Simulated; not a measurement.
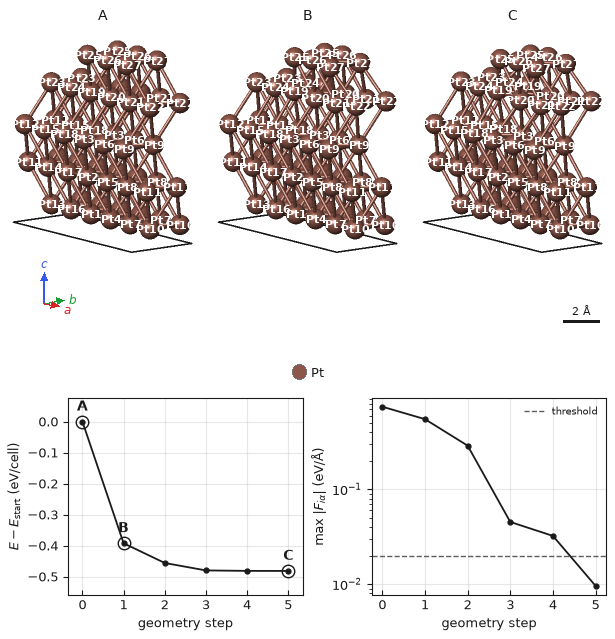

Frames of a constrained relaxation of a slab of composition Pt (cut from the Fm-3m phase), marked on the history of the run. The picture is a ball-and-stick view of the 1 × 2 repeat of the cell, outlined in the plane, without the vacuum (origin shifted), seen slightly off an axis.

Case: stripe over 3 of 6 cells, two steps. 12 atoms are held fixed.

Computed with DFT PBE, scalar-relativistic, plane waves, PAW.

Input
```yaml
crystal:
  lattice:
    - [16.843767016, 0.0, 0.0]
    - [-1.4036472513, 2.4311883552, 0.0]
    - [0.0, 0.0, 21.1685854523]
  atoms:
    - { symbol: Pt, position: [0.0, 0.0, 0.0708597182] }
    - { symbol: Pt, position: [0.0555555556, 0.6666666667, 0.1791402818] }
    - { symbol: Pt, position: [0.1111111111, 0.3333333333, 0.2874208454] }
    - { symbol: Pt, position: [0.1666666667, 0.0, 0.0708597182] }
    - { symbol: Pt, position: [0.2222222222, 0.6666666667, 0.1791402818] }
    - { symbol: Pt, position: [0.2777777778, 0.3333333333, 0.2874208454] }
    - { symbol: Pt, position: [0.3333333333, 0.0, 0.0708597182] }
    - { symbol: Pt, position: [0.3888888889, 0.6666666667, 0.1791402818] }
    - { symbol: Pt, position: [0.4444444444, 0.3333333333, 0.2874208454] }
    - { symbol: Pt, position: [0.5, 1.0, 0.0708597182] }
    - { symbol: Pt, position: [0.5555555556, 0.6666666667, 0.1791402818] }
    - { symbol: Pt, position: [0.6111111111, 0.3333333333, 0.2874208454] }
    - { symbol: Pt, position: [0.6666666667, 0.0, 0.0708597182] }
    - { symbol: Pt, position: [0.7222222222, 0.6666666667, 0.1791402818] }
    - { symbol: Pt, position: [0.7777777778, 0.3333333333, 0.2874208454] }
    - { symbol: Pt, position: [0.8333333333, 1.0, 0.0708597182] }
    - { symbol: Pt, position: [0.8888888889, 0.6666666667, 0.1791402818] }
    - { symbol: Pt, position: [0.9444444444, 0.3333333333, 0.2874208454] }
    - { symbol: Pt, position: [0.0, 0.0, 0.395701409] }
    - { symbol: Pt, position: [0.1666666667, 0.0, 0.395701409] }
    - { symbol: Pt, position: [0.3333333333, 0.0, 0.395701409] }
    - { symbol: Pt, position: [0.5, 0.0, 0.395701409] }
    - { symbol: Pt, position: [0.6666666667, 0.0, 0.395701409] }
    - { symbol: Pt, position: [0.8333333333, 0.0, 0.395701409] }
    - { symbol: Pt, position: [0.0555555556, 0.6666666667, 0.5039819725] }
    - { symbol: Pt, position: [0.2222222222, 0.6666666667, 0.5039819725] }
    - { symbol: Pt, position: [0.3888888889, 0.6666666667, 0.5039819725] }
basis:
  ecutwfc: 420
kpoints:
  mp_grid: { grid: [2, 12, 1] }
hamiltonian:
  xc: pbe
scf:
  occupations: { method: gaussian, width: 0.1 }
output:
  forces: true
  eigenvalues: true
  populations: true
  write_density: true
  write_potential: true
  elf: true
  volumetric_format: npy
relax:
  adjacent_minimum: "off"
  f_tol: 0.02
  max_steps: 45
  constraints: [{ sites: [0, 1, 3, 4, 6, 7, 9, 10, 12, 13, 15, 16] }]
efield:
  axis: 3
  dipole_correction: true
  ramp_width: 0.04
```

Command:
```bash
dft run input.yaml --threads 4 --pin off --max-ram 11264MiB --backend cpu --events-out ev --progress --plain --runs-dir out
```

Question: What happens along the run?

Answer: The energy falls by 0.482 eV per cell of the calculation in 5 geometry steps. The largest force component left free by the constraints goes from 0.75 to 0.0096 eV/Å. The largest move is that of Pt25, 0.30 Å at 43° to the normal (−c side). The cell doesn't change. Some distances before and after: Pt19–Pt20 2.807 → 3.008 Å, Pt3–Pt19 2.807 → 3.003 Å, Pt20–Pt25 2.807 → 2.647 Å, Pt22–Pt27 2.807 → 2.673 Å. Cost: 10 min on 4 threads of Intel(R) Xeon(R) Platinum 8375C CPU @ 2.90GHz (Ice Lake), on a shared host, peak memory 5.3 GiB. From step 0 to 1: Pt25 moves most (0.19 Å), energy −0.392 eV per cell of the calculation. From step 1 to 5: Pt19 moves most (0.12 Å), energy −89.3 meV per cell of the calculation.
